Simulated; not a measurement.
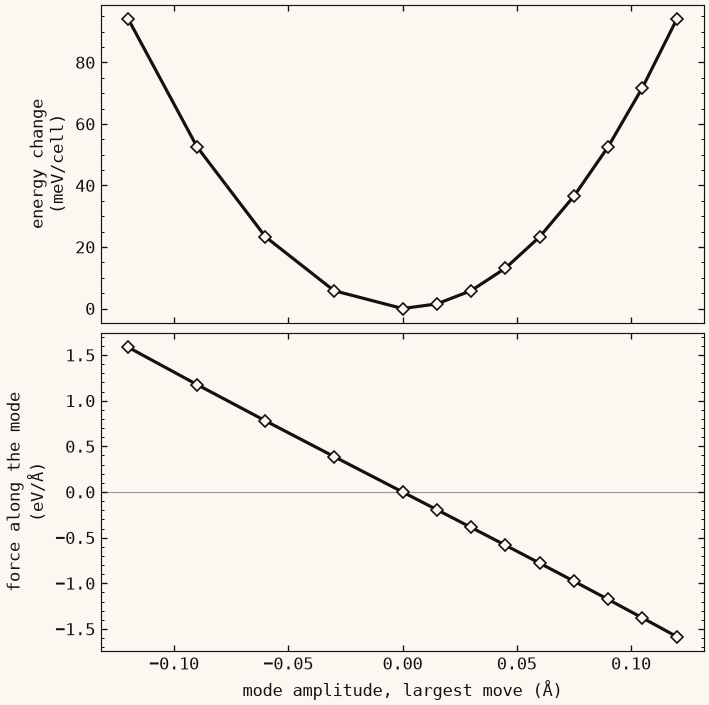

The plot gives the computed energy change and force along the mode against mode amplitude for AlCu₃, space group Pm-3m (No. 221).

Starting cell:
```yaml
crystal:
  lattice:
    - [3.64182, 0.00000, 0.00000]
    - [0.00000, 3.64182, 0.00000]
    - [0.00000, 0.00000, 3.64182]
  atoms:
    - { symbol: Al, position: [0.00000, 0.00000, 0.00000] }
    - { symbol: Cu, position: [0.50000, 0.50000, 0.00000] }
    - { symbol: Cu, position: [0.50000, 0.00000, 0.50000] }
    - { symbol: Cu, position: [0.00000, 0.50000, 0.50000] }
```

Displacement pattern for amplitude 1 (x, y, z for each atom, in the order of the cell):
| atom | x | y | z |
| --- | --- | --- | --- |
| Al1 | 0.00 | 0.00 | 0.00 |
| Cu2 | 0.00 | 0.00 | 0.00 |
| Cu3 | 0.00 | 0.00 | 1.00 |
| Cu4 | 0.00 | 0.00 | −1.00 |

Method: a normal mode of the cell frozen into a crystal at growing amplitude, by plane-wave density functional theory with PAW datasets, free energies less that of the undisturbed cell; scalar-relativistic. Level: r2SCAN, no spin polarisation.

```
       setting                   value
   wave cutoff                  500 eV
        k mesh                14×14×14
   occupations                Gaussian
smearing width                 0.15 eV
       k shift  (0, 0, 0) (mesh steps)
         start                 relaxed
```

The points at mode amplitude −0.09, −0.03, 0.06 and 0.12 follow from computed ones by symmetry.

Does the undistorted structure sit at the bottom of the curve?

Answer. Yes: the energy rises on both sides of the starting structure, which is therefore a minimum along this path.

How does the force along the mode vary with mode amplitude?

Answer. It falls from 1.58 eV/Å at mode amplitude −0.120 Å to −1.58 eV/Å at 0.120 Å, and changes sign near 0.000 Å.

What does the calculation give for the harmonic force constant k (E = k x²/2 near the start)?

Answer. 12.9 eV/Å².

What does the calculation give for the phonon wavenumber?

Answer. 166 cm⁻¹.

Time and hardware: 9 of the runs behind this (r2SCAN single point; inputs of 4 atoms) took 26 to 48 s of wall time each (median 37 s), on 1 to 2 threads of Arm Neoverse V2 or virtual AMD Turin (Zen 5). Launch command of the longest: `dft run input.yaml --threads 2 --pin off --max-ram 5120MiB --backend cpu --events-out ev --progress --plain --runs-dir out`. The hosts were shared, and the program was a development build.
